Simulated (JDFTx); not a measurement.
# Energy of CaSe along an even scaling of the cell

System: CaSe (Fm-3m, 2 atoms in the cell).
Method: Kohn-Sham DFT of a periodic cell, PBEsol, PseudoDojo-SR-PBEsol-0.4.1-standard, no spin polarisation (JDFTx 1.7.0 (patched build)).

The 7 runs differ only in the geometry, by an even scaling of the cell at fixed fractional positions. The structure derives from an entry of the Crystallography Open Database.

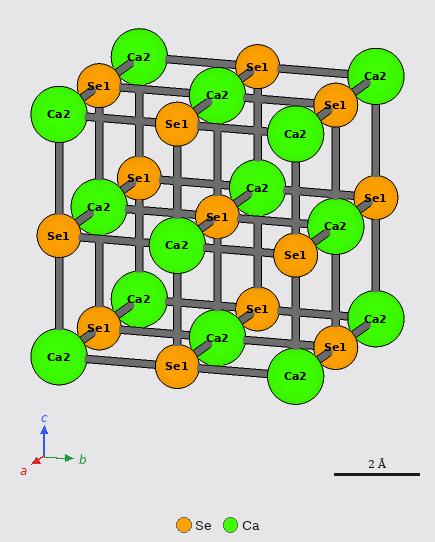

Figure 1. The structure of run 4 (ball-and-stick view of the cell 4 times as large as that of the calculation, set on its symmetry axes, seen slightly off an axis; atoms are numbered from 1 in the order of the input). An atom can appear more than once, as a periodic image.

**Input of run 4**
```
lattice \
    0.0000000000     5.5860304244     5.5860304244 \
    5.5860304244     0.0000000000     5.5860304244 \
    5.5860304244     5.5860304244     0.0000000000
coords-type Lattice
ion Se     0.5000000000     0.5000000000     0.5000000000 1
ion Ca     0.0000000000     0.0000000000     0.0000000000 1

ion-species pseudo/Se.upf
ion-species pseudo/Ca.upf
elec-cutoff 43 344
elec-ex-corr gga-PBEsol
kpoint-folding 8 8 8
elec-smearing Fermi 0.0018374661
elec-n-bands 19
electronic-SCF nIterations 100 energyDiffThreshold 1e-09
electronic-minimize nIterations 30 energyDiffThreshold 1e-7
forces-output-coords Cartesian

dump-name run.$VAR
dump End Ecomponents EigStats BandEigs Kpoints Forces Stress ElecDensity Dtot KEdensity
```

Command:
```bash
jdftx -c 1 -i CaSe.in -o CaSe.out
```

Run 3 differs from it as follows:
```diff
-    0.0000000000     5.5860304244     5.5860304244 \
-    5.5860304244     0.0000000000     5.5860304244 \
-    5.5860304244     5.5860304244     0.0000000000
+    0.0000000000     5.5485391576     5.5485391576 \
+    5.5485391576     0.0000000000     5.5485391576 \
+    5.5485391576     5.5485391576     0.0000000000
```

**Results, with one run withheld**

| run | volume per atom (Å³) | free energy per atom, from the lowest run given (meV) | pressure (GPa) | gap on the mesh (eV) |
| --- | --- | --- | --- | --- |
| 1 | 24.280 | 5.05 | 2.18 | 1.77 |
| 2 | 24.796 | 0.00 | 0.96 | 1.83 |
| 3 | 25.313 | ? | ? | ? |
| 4 | 25.829 | 0.81 | −1.15 | 1.94 |
| 5 | 26.346 | 5.97 | −2.04 | 1.99 |
| 6 | 26.863 | 13.88 | −2.85 | 2.03 |
| 7 | 27.379 | 24.25 | −3.61 | 2.07 |

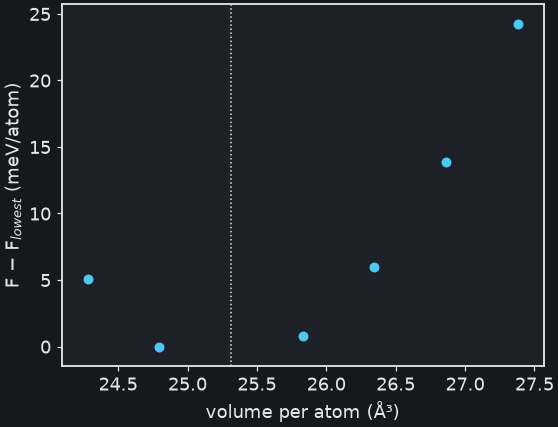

Figure 2. Free energy per atom of the runs given; the dotted line marks run 3.

Estimate the energy of run 3 from the others.

A cubic polynomial in V^(−2/3) (the Birch–Murnaghan form), fitted to the 6 runs given, misses them by under 0.01 meV per atom. With x = V^(−2/3) − 0.11430 Å⁻², it reads F = 1.1732 − 2608.6 x + 6.8107e+05 x² + 4.3343e+05 x³ (meV per atom). At run 3 it gives −1.29 meV per atom, and the run itself gives −1.29. The slope of the fit gives a pressure −dF/dV of −0.15 GPa there, and the run prints −0.15 GPa. The fit has its minimum at 25.242 Å³ per atom, where V d²F/dV² gives 52.1 GPa: the bulk modulus at this level, since symmetry fixes the shape and the positions. The gap on the mesh goes, without turning, from 1.77 eV in run 1 to 2.07 eV in run 7; run 3 has 1.89 eV. These are gaps of this functional on this mesh, which can miss the band edges; they aren't the measured gap.

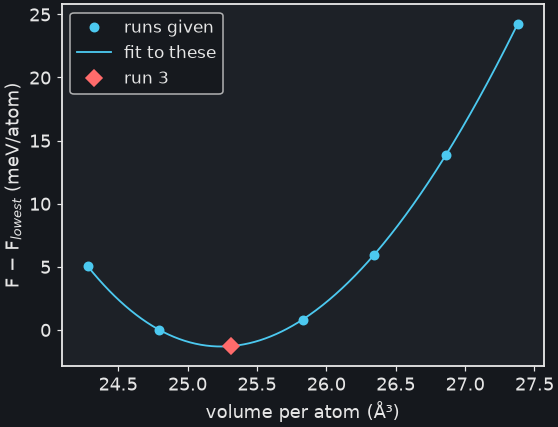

Figure 3. The fit and the withheld run.

**Some lines of the output (run 3)**
```
[...]
unit cell volume = 341.638
     Etot =     -148.4136532216910496
        F =     -148.4136532216969044
	HOMO-LUMO gap: +0.069323
	Optical gap  : +0.104811 at state 20 ( [ +0.000000 +0.500000 +0.500000 ] spin 0 )
```

Timing: 7 timed runs behind this (PBEsol equation of state; inputs of 2 atoms) took 77 s to 1.9 min of wall time each (median 85 s), on one thread of Intel Xeon 6975P-C (Granite Rapids). The hosts were shared with other jobs.
